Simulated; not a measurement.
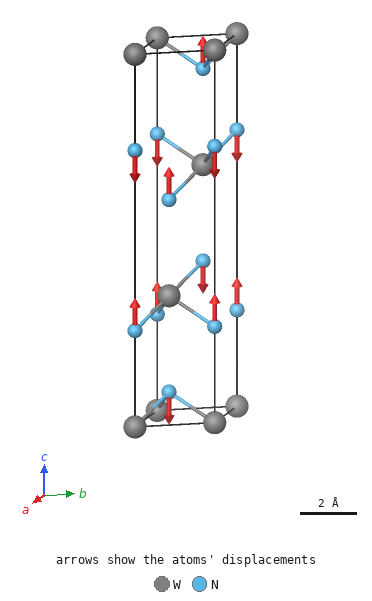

One vibrational mode of crystalline WN2 at the zone centre. Displacements are drawn as red arrows; their common scale and sign are arbitrary. A ball-and-stick model of the conventional cell (3 times the calculation's cell), seen slightly off an axis. Lengths and directions refer to the drawn axes.

Computed with DFT PBEsol+D3(BJ), scalar-relativistic, plane waves, PAW.

The input:
```yaml
crystal:
  lattice:
    - [1.4912161251, 0.8609540312, 4.6035195957]
    - [-1.4912161251, 0.8609540312, 4.6035195957]
    - [0.0, -1.7219080625, 4.6035195957]
  atoms:
    - { symbol: W, position: [0.0, 0.0, 0.0] }
    - { symbol: "N", position: [0.2582325857, 0.2582325857, 0.2582325857] }
    - { symbol: "N", position: [0.7417674143, 0.7417674143, 0.7417674143] }
basis:
  ecutwfc: 420
kpoints:
  mp_grid: { grid: [12, 12, 12] }
hamiltonian:
  xc: pbesol
  dispersion: d3bj
scf:
  occupations: { method: gaussian, width: 0.01 }
output:
  eigenvalues: true
phonons:
  method: dfpt
  eigenvectors: true
```

Launched with:
```bash
dft run input.yaml --threads 1 --pin off --max-ram 3072MiB --backend cpu --events-out ev --progress --plain --runs-dir out
```

Frequencies are those without the non-analytic (LO–TO) term.

### What mode is this, and where does it lie in the spectrum?

This is the A₁g mode at 85.0 meV, the highest optical level (1 lower level is imaginary, so the structure is unstable), Raman-active by symmetry. The W atoms stay at rest; all motion is along c; atoms of one kind move against one another, with no net shift of their sublattice.

Time and hardware: the PBEsol+D3(BJ) phonon run behind this took 1.8 min on one thread of Intel Xeon Platinum 8488C (Sapphire Rapids), with a peak memory of 1.1 GiB. The host was shared, so the time is rough. The program was a development build.
